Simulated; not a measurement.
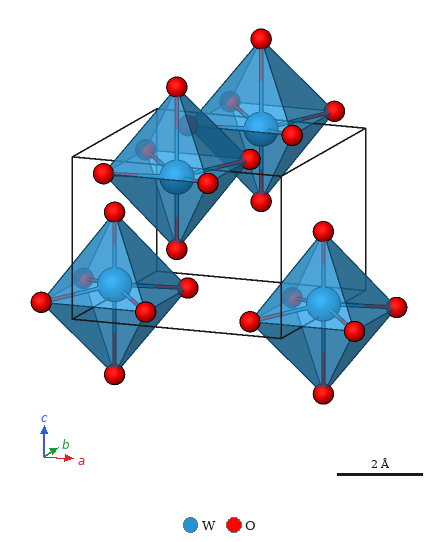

Figure 1. The structure (polyhedral view of the cell of the calculation, seen slightly off an axis; polyhedra are completed across the faces of the cell).

**Run report: WO$_{3}$, single-point calculation**

The run: single-point calculation of WO$_{3}$ (P4/nmm, 8 atoms in the cell). Method and program: DFT, PBE, plane waves, PAW, no spin polarisation.

The structure derives from a Materials Project entry.

## Input file
```yaml
crystal:
  lattice:
    - [5.32499735, 0.0, 0.0]
    - [0.0, 5.32499735, 0.0]
    - [0.0, 0.0, 3.94449455]
  atoms:
    - { symbol: W, position: [0.5, 0.0, 0.93481815] }
    - { symbol: W, position: [0.0, 0.5, 0.06518185] }
    - { symbol: O, position: [0.5, 0.0, 0.48917671] }
    - { symbol: O, position: [0.0, 0.5, 0.51082329] }
    - { symbol: O, position: [0.25, 0.25, 0.0] }
    - { symbol: O, position: [0.25, 0.75, 0.0] }
    - { symbol: O, position: [0.75, 0.75, 0.0] }
    - { symbol: O, position: [0.75, 0.25, 0.0] }
basis:
  ecutwfc: 420
kpoints:
  mp_grid: { grid: [4, 4, 4] }
hamiltonian:
  xc: pbe
scf:
  occupations: { method: gaussian, width: 0.1 }
output:
  forces: true
  stress: true
  eigenvalues: true
```

Machine: 1 thread of Arm Neoverse N1, 60 GiB of memory available, shared host.

Run as:
```bash
dft run input.yaml --threads 1 --pin off --max-ram 2560MiB --backend cpu --events-out ev --progress --plain --runs-dir out
```

## The program's output
```
Engine: dft, aarch64-unknown-linux-gnu
Pseudopotentials: kind: paw
Pseudopotential: W, paw, valence charge 14, recommended cutoff 420 eV (normal), W.paw
Pseudopotential: O, paw, valence charge 6, recommended cutoff 420 eV (normal), O.paw
Functional definition: PBE
  parameter kappa = 0.804
  parameter beta = 0.06672455060314922
  exchange = pbe_x(kappa = kappa, mu = beta*pi^2/3)
  correlation = pbe_c(beta = beta)
Crystal: 8 atoms, lattice volume = 111.848 Å³
Basis set: ecut = 420 eV, 2165 PW (Γ), exchange–correlation on 72×72×54 points (8 copies of the dense FFT grid, shifted against one another)
Bands: 40, of which v1, the nominal top of the filled ones, is band 32 counted from 1 (31 counted from 0)
Symmetry: 16 space group operations
Space group: P4/nmm (ITA 129), of the structure as read, at distance tolerance 4.8e-5 Å
k-points: 18 of 64
Non-local potential: W, projectors of the file, l = 0: 3, l = 1: 2, l = 2: 2, l = 3: 1
Non-local potential: O, projectors of the file, l = 0: 2, l = 1: 2, l = 2: 1
PAW form: soft (Blöchl's): semilocal exchange-correlation on the pseudo side does not see the compensation charge
PAW one-centre angular grid: W, 590 points (default); XC on 64 Gauss nodes
PAW one-centre angular grid: O, 110 points (default); XC on 64 Gauss nodes
Initial density: superposition of atomic densities (neutral atoms: chi_scale 0, normalization atom), corrected by the library's trained network
Initial wavefunctions: pseudopotential atomic-orbital guess
Functional: x = pbe(κ = 0.804, μ = 0.2195149727645171), c = pbe(β = 0.06672455060314922)
SCF iter   1: F=—  HF=-24176.727067 eV  |F-HF|=—  |Δ(HF+E_count)|=         —  Δρ=2.78e-3  dr2=4.88e-3  ethr=1.77e-3  ⟨swp⟩=5.6  Hψ=2880  notcnv=0  defer=2
preconditioner: auto → Resta (q_TF=auto, 2.486 Å⁻¹)  ε∞=5.6  [insulator: Δε(μ)=0.634 eV  Ē_g=11.394 eV  σ=0.100 eV  W_gap=1.00  n_scr=30 (ndim 8)  ℏωp=24.3 eV  f_vac=0.199  D(μ)=0.00/eV (n_scr^D=0)  ε∞_Penn≈5.6]
SCF iter   2: F=—  HF=-24176.727327 eV  |F-HF|=—  |Δ(HF+E_count)|=   2.60e-4  Δρ=1.62e-3  dr2=1.30e-3  ethr=7.63e-6  ⟨swp⟩=2.0  Hψ=1397  notcnv=0  defer=3
SCF iter   3: F=—  HF=-24176.727571 eV  |F-HF|=—  |Δ(HF+E_count)|=   2.44e-4  Δρ=7.17e-4  dr2=4.31e-4  ethr=2.03e-6  ⟨swp⟩=2.1  Hψ=1078  notcnv=0
automatic band count: iteration 3 solves 39 bands in place of 40: the levels show a gap, and the empty bands left out lie too high to hold charge; the band table lists the bands solved (type scf.n_extra_bands for more)
SCF iter   4: F=—  HF=-24176.727646 eV  |F-HF|=—  |Δ(HF+E_count)|=   7.51e-5  Δρ=1.16e-4  dr2=1.37e-5  ethr=6.73e-7  ⟨swp⟩=2.6  Hψ=1182  notcnv=0
SCF iter   5: F=—  HF=-24176.726860 eV  |F-HF|=—  |Δ(HF+E_count)|=   7.86e-4  Δρ=6.46e-5  dr2=4.66e-6  ethr=2.14e-8  ⟨swp⟩=2.0  Hψ=1200  notcnv=0
SCF iter   6: F=—  HF=-24176.726861 eV  |F-HF|=—  |Δ(HF+E_count)|=   7.93e-7  Δρ=4.29e-5  dr2=1.63e-6  ethr=7.28e-9  ⟨swp⟩=2.0  Hψ=1114  notcnv=0
SCF iter   7: F=—  HF=-24176.726860 eV  |F-HF|=—  |Δ(HF+E_count)|=   1.29e-7  Δρ=8.62e-6  dr2=1.27e-7  ethr=2.54e-9  ⟨swp⟩=2.0  Hψ=1015  notcnv=0
SCF iter   8: F=-24176.726861 eV  HF=-24176.726861 eV  |F-HF|=4.11e-9  |Δ(HF+E_count)|=   7.96e-8  Δρ=2.00e-6  dr2=7.52e-9  ethr=1.56e-10  ⟨swp⟩=6.9  Hψ=2544  notcnv=0
SCF 1 converged in 8 iterations: F = -24176.726861 eV  dr2 = 7.52e-9
  greatest PAW one-centre occupation: 1.000 electrons in one spin orbital (limit 2), on the W atom at site 1 (counted from 0), in its partial waves of l = 0
```

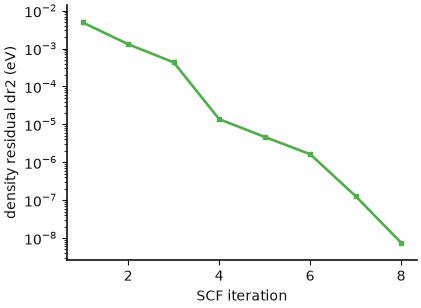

Figure 2. Convergence of the self-consistent field: density residual dr2 against the SCF iteration. The residual falls at every step.

```
SCF converged after 8 iterations
Free energy (F): -24176.726861 eV
Harris-Foulkes:  -24176.726861 eV  (|F-HF|=4.11e-9)
Internal energy: -24176.726860 eV  (E = F + TS)
E sigma→0 (E₀):  -24176.726860 eV
Entropy (-TS):   -0.000000 eV (-0.000 meV/atom)
Fermi energy:    6.343633 eV
--- Per-component energies (eV) ---
  E_band       = -708.445392
  E_kinetic    = 1940.708239
  E_local      = -5473.038059  (includes V_loc(G=0)·N_el)
  E_nonlocal   = 283.187715
  E_hartree    = 2017.890440
  E_xc         = -970.443100
  E_vxc        = -1033.765637  (∫ρ·V_xc dr)
  E_paw        = -18071.484495  (= ΣΔE_a)
  E_vpaw       = -461.330213  (= ΣTr[D̂ρ^β])
  E_aug_tail   = 0.014761  (compensation charges beyond the density's cutoff)
  E_ewald      = -3903.562361
  E_smearing   = -0.000000  (= −TS)
  E_closure    = 0.000000  (closes the sum)
  Σ components = -24176.726861   (vs F -24176.726861, Δ=0.00e0)
--- Forces (eV/Å), atoms counted from 1 ---
  atom   1  W      0.00000000     0.00000000    -0.09078198
  atom   2  W      0.00000000     0.00000000     0.09078198
  atom   3  O      0.00000000     0.00000000     0.04415988
  atom   4  O      0.00000000     0.00000000    -0.04415988
  atom   5  O      0.00000000     0.00000000     0.00000000
  atom   6  O      0.00000000     0.00000000     0.00000000
  atom   7  O      0.00000000     0.00000000    -0.00000000
  atom   8  O      0.00000000     0.00000000    -0.00000000
  max |Σ_I F_I| component: 4.24e-29 eV/Å
--- Stress (GPa, compression-positive) ---
        3.480166       0.000000       0.000000
        0.000000       3.480166       0.000000
        0.000000       0.000000       3.429252
  P = ⅓ Tr σ = 3.4632 GPa (34.632 kbar)
--- Band table (eV; the first three rows and the last of 18) ---
  k-point 0: bands = ["-68.7204", "-68.7199", "-33.0490", "-33.0446", "-33.0137", "-33.0137", "-32.9431", "-32.9431", "-12.4501", "-11.6957", "-11.6454", "-11.5032", "-10.4666", "-10.4666", "-1.1064", "-0.8007", "0.4533", "2.0046", "2.0046", "2.7755", "3.1237", "3.1237", "3.3632", "3.3632", "3.4875", "4.4512", "4.4512", "4.5549", "4.8149", "4.8948", "4.8948", "6.0211", "6.6557", "7.5391", "7.5391", "10.9024", "10.9024", "10.9094", "11.4172"]
  k-point 1: bands = ["-68.7203", "-68.7198", "-33.0720", "-33.0672", "-33.0125", "-33.0125", "-32.9421", "-32.9421", "-12.2976", "-11.6378", "-11.2108", "-11.1566", "-10.4575", "-10.4575", "-1.1055", "-0.8022", "0.4932", "0.9807", "1.1013", "1.1013", "1.3784", "2.8938", "2.8938", "3.3503", "3.3503", "4.0046", "4.7030", "4.8805", "4.8805", "5.1107", "5.1107", "6.0243", "6.6637", "8.7733", "8.7733", "11.1657", "11.1657", "11.4141", "11.5084"]
  k-point 2: bands = ["-68.7202", "-68.7198", "-33.0949", "-33.0898", "-33.0112", "-33.0112", "-32.9410", "-32.9410", "-12.2042", "-11.6301", "-10.6918", "-10.6172", "-10.4483", "-10.4483", "-1.1043", "-0.8651", "-0.4494", "-0.4474", "0.5338", "0.5618", "0.5618", "2.5520", "2.5520", "3.2643", "3.2643", "3.7394", "4.5952", "4.8885", "4.8885", "5.7389", "5.7389", "6.0282", "6.6709", "9.8667", "9.8667", "11.4107", "11.5070", "11.5975", "11.5975"]
  k-point 17: bands = ["-68.7200", "-68.7200", "-33.0923", "-33.0923", "-33.0154", "-33.0154", "-32.9372", "-32.9372", "-11.8936", "-11.8936", "-10.6524", "-10.6524", "-10.4875", "-10.4875", "-0.9809", "-0.9809", "-0.4774", "-0.4774", "0.5007", "0.5007", "2.4870", "2.4870", "2.5918", "2.5918", "3.6525", "3.6525", "4.0486", "4.0486", "4.2106", "4.2106", "5.7148", "5.7148", "9.8907", "9.8907", "10.0767", "10.0767", "11.5890", "11.5890", "12.8056"]
```

## Key numbers

- outcome: converged
- space group (tolerance 0.01 Å): P4/nmm (129)
- electrons treated: 64
- free energy: −24176.7269 eV
- Fermi energy: 6.344 eV
- gap on the k-point mesh: 0.63 eV
- pressure: 3.46 GPa
- largest force (length of the vector): 0.091 eV/Å
- wall time: 8.5 s
- peak memory: 0.36 GiB

These settings are looser than, or depart from, a standard set-up, so the numbers are not reference values for this system. The k-point mesh is coarse (a preliminary or cheap run), so energies and forces are approximate. Spin–orbit coupling is left out, which matters for W.
